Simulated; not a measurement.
**Energy of W along a shift of atoms along one path**

System: W (R-3m, 2 atoms in the cell).
Method: DFT PBEsol, scalar-relativistic, plane waves, PAW, no spin polarisation.

The 8 runs differ only in the geometry, by a shift of atoms along one path in a fixed cell. The shift s is measured from run 5: W2 moves along the Cartesian direction (0.58, 0.58, 0.58), and W1 with it in fixed proportion. The structure derives from an entry of the Crystallography Open Database.

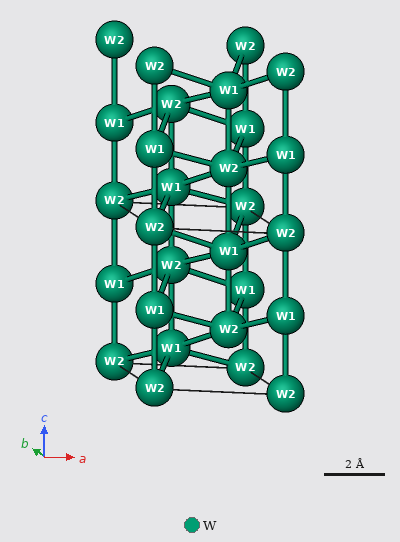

Figure 1. The structure of run 5 (ball-and-stick view of the cell 3 times as large as that of the calculation, set on its symmetry axes, repeated 1 × 1 × 2, seen slightly off an axis; atoms are numbered from 1 in the order of the input). An atom can appear more than once, as a periodic image.

### Input of run 5
```yaml
crystal:
  lattice:
    - [0.0, -3.1946, 0.0]
    - [-3.1946, 0.0, 0.0]
    - [0.0, 0.0, -3.1946]
  atoms:
    - { symbol: W, position: [0.5081327121, 0.5081327121, 0.5081327121] }
    - { symbol: W, position: [-0.0081327121, -0.0081327121, -0.0081327121] }
basis:
  ecutwfc: 420
kpoints:
  mp_grid: { grid: [16, 16, 16] }
hamiltonian:
  xc: pbesol
scf:
  occupations: { method: gaussian, width: 0.15 }
output:
  forces: true
  stress: true
  eigenvalues: true
```

Command:
```bash
dft run input.yaml --threads 2 --pin off --max-ram 5120MiB --backend cpu --events-out ev --progress --plain --runs-dir out
```

Lattice vectors (Å) and fractional positions of run 5:
```
   0.000000   -3.194600    0.000000
  -3.194600    0.000000    0.000000
   0.000000    0.000000   -3.194600
W   0.508133  0.508133  0.508133
W  -0.008133 -0.008133 -0.008133
```

Run 7 differs from it as follows:
```diff
-    - { symbol: W, position: [0.5081327121, 0.5081327121, 0.5081327121] }
-    - { symbol: W, position: [-0.0081327121, -0.0081327121, -0.0081327121] }
+    - { symbol: W, position: [0.5162654242, 0.5162654242, 0.5162654242] }
+    - { symbol: W, position: [-0.0162654242, -0.0162654242, -0.0162654242] }
```

### Results, with one run withheld

```tsv
run	shift s of W2 (Å)	free energy per atom, from the lowest run given (meV)	pressure (GPa)	force along the path (eV/Å)
1	−0.1650	126.70	−5.96	4.457
2	−0.1050	29.15	−10.09	2.087
3	−0.0300	0.00	−11.32	−0.519
4	−0.0150	5.83	−11.08	−1.034
5	0.0000	15.52	−10.67	−1.552
6	0.0300	46.93	−9.34	−2.661
7	0.0450	?	?	?
8	0.0600	95.62	−7.28	−3.837
```

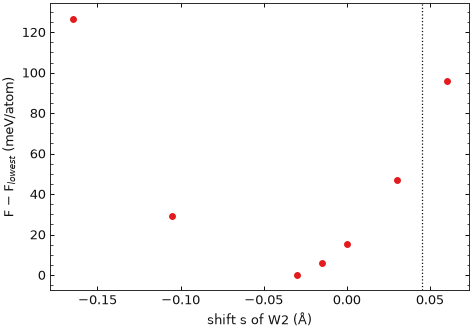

Figure 2. Free energy per atom of the runs given; the dotted line marks run 7.

Fit the runs given and predict run 7.

A cubic polynomial in the coordinate, fitted to the 7 runs given, misses them by at most 0.67 meV per atom. With x = s + 0.0321, it reads F = −0.99322 + 233.83 x + 8883 x² − 760.04 x³ (meV per atom). At run 7 it gives 69.49 meV per atom, and the run itself gives 69.09. The slope of the fit gives a force −dF/ds of −3.180 eV/Å along the path (summed over the atoms that move), and the printed forces give −3.244 eV/Å. The fit has its minimum at s = −0.0452 Å.

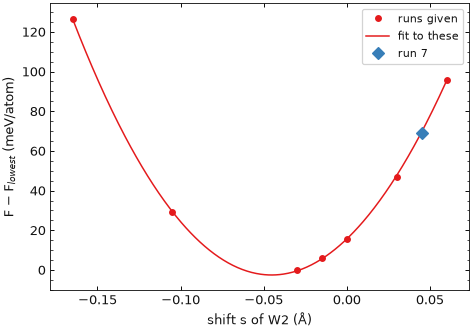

Figure 3. The fit and the withheld run.

### Output, shortened to warnings, some set-up lines, iterations and results (run 7)
```
Basis set: ecut = 420 eV, 619 PW (Γ), exchange–correlation on 48×48×48 points (8 copies of the dense FFT grid, shifted against one another)
Symmetry: 12 space group operations
k-points: 417 of 4096
Initial density: superposition of atomic densities (neutral atoms: chi_scale 0, normalization atom), corrected by the library's trained network
[...]
SCF iter   1: F=—  HF=-20512.946960 eV  |F-HF|=—  |Δ(HF+E_count)|=         —  Δρ=2.73e-3  dr2=1.07e-3  ethr=1.77e-3  ⟨swp⟩=5.0  Hψ=30887  notcnv=0
SCF iter   2: F=—  HF=-20512.947756 eV  |F-HF|=—  |Δ(HF+E_count)|=   7.96e-4  Δρ=1.62e-3  dr2=3.92e-4  ethr=3.83e-6  ⟨swp⟩=2.7  Hψ=16533  notcnv=0
SCF iter   3: F=—  HF=-20512.947789 eV  |F-HF|=—  |Δ(HF+E_count)|=   3.29e-5  Δρ=3.02e-4  dr2=2.86e-5  ethr=1.40e-6  ⟨swp⟩=2.2  Hψ=10670  notcnv=0
SCF iter   4: F=—  HF=-20512.947773 eV  |F-HF|=—  |Δ(HF+E_count)|=   1.63e-5  Δρ=1.07e-4  dr2=1.43e-6  ethr=1.02e-7  ⟨swp⟩=2.3  Hψ=12546  notcnv=0
SCF iter   5: F=-20512.947772 eV  HF=-20512.947772 eV  |F-HF|=2.00e-8  |Δ(HF+E_count)|=   3.10e-7  Δρ=1.32e-5  dr2=3.00e-8  ethr=5.10e-9  ⟨swp⟩=2.1  Hψ=13156  notcnv=0
SCF iter   6: F=-20512.947772 eV  HF=-20512.947772 eV  |F-HF|=7.87e-9  |Δ(HF+E_count)|=   6.57e-9  Δρ=6.40e-6  dr2=9.93e-9  ethr=1.07e-10  ⟨swp⟩=2.1  Hψ=25974  notcnv=0
SCF 1 converged in 6 iterations: F = -20512.947772 eV  dr2 = 9.93e-9
SCF converged after 6 iterations
Free energy (F): -20512.947772 eV
Harris-Foulkes:  -20512.947772 eV  (|F-HF|=7.87e-9)
Internal energy: -20512.936231 eV  (E = F + TS)
E sigma→0 (E₀):  -20512.942002 eV
Entropy (-TS):   -0.011541 eV (-5.770 meV/atom)
Fermi energy:    21.611491 eV
--- Per-component energies (eV) ---
  E_band       = -186.090488
  E_kinetic    = 898.495664
  E_local      = -1253.970143  (includes V_loc(G=0)·N_el)
  E_nonlocal   = 6.228878
  E_hartree    = 446.765909
  E_xc         = -529.652867
  E_vxc        = -476.247084  (∫ρ·V_xc dr)
  E_paw        = -16872.008201  (= ΣΔE_a)
  E_vpaw       = -254.127352  (= ΣTr[D̂ρ^β])
  E_aug_tail   = -0.000129  (compensation charges beyond the density's cutoff)
  E_ewald      = -3209.238927
  E_core_change = 0.443584  (= ΣΔE_core)
  E_smearing   = -0.011541  (= −TS)
  E_closure    = 0.000000  (closes the sum)
  Σ components = -20512.947772   (vs F -20512.947772, Δ=0.00e0)
--- Forces (eV/Å), atoms counted from 1 ---
  atom   1  W      0.93658384     0.93658384     0.93658384
  atom   2  W     -0.93658384    -0.93658384    -0.93658384
  max |Σ_I F_I| component: 1.11e-16 eV/Å
--- Stress (GPa, compression-positive) ---
       -8.398926       0.885960       0.885960
        0.885960      -8.398926       0.885960
        0.885960       0.885960      -8.398926
  P = ⅓ Tr σ = -8.3989 GPa (-83.989 kbar)
```

Notes: Spin–orbit coupling is left out, which matters for W.

Cost: 8 timed runs behind this (PBEsol single point; inputs of 2 atoms) needed 2.9 to 3 s of wall time each (median 2.9 s), on 2 threads of Intel Xeon 6975P-C (Granite Rapids). The hosts were shared, so the times are rough. The program was a development build.
